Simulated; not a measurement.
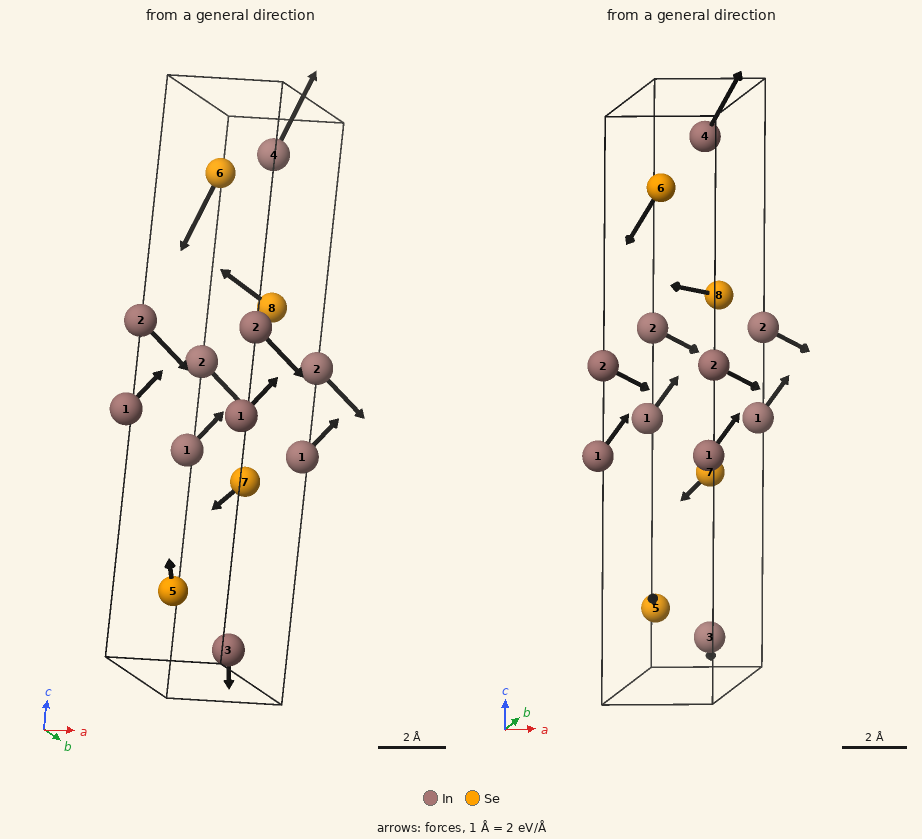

The crystal in a spheres-only representation, seen from two general directions. One cell (the run's own, in a reduced setting) is framed, with atoms on its boundary repeated. The arrows are the computed forces on the atoms.

System: InSe. Electronic-structure method: unnamed code, DFT r2SCAN, scalar-relativistic, plane waves, PAW. Parameters: 500 eV cutoff, k-points about 0.17 Å⁻¹ apart, Gaussian smearing of 0.05 eV, no spin polarisation.

Question: Is the structure at rest?

Answer: No. The atoms still feel forces of up to about 4.8 eV/Å, far above a usual threshold of 0.01 to 0.03 eV/Å.

Question: What is the average force on each element?

Answer: Mean magnitudes: about In 3 eV/Å, Se 2.8 eV/Å.

Its origin is a structure listed in the Materials Project. The cell was then strained or its atoms displaced on purpose. It was run through an electronic-structure code as a DFT input.

Cost: the r2SCAN single point behind this (8 atoms in its input) took 2.6 min on 2 threads of virtual AMD Turin (Zen 5), with a peak memory of 2.3 GiB. The host was shared, so the time is rough. The program was a development build.
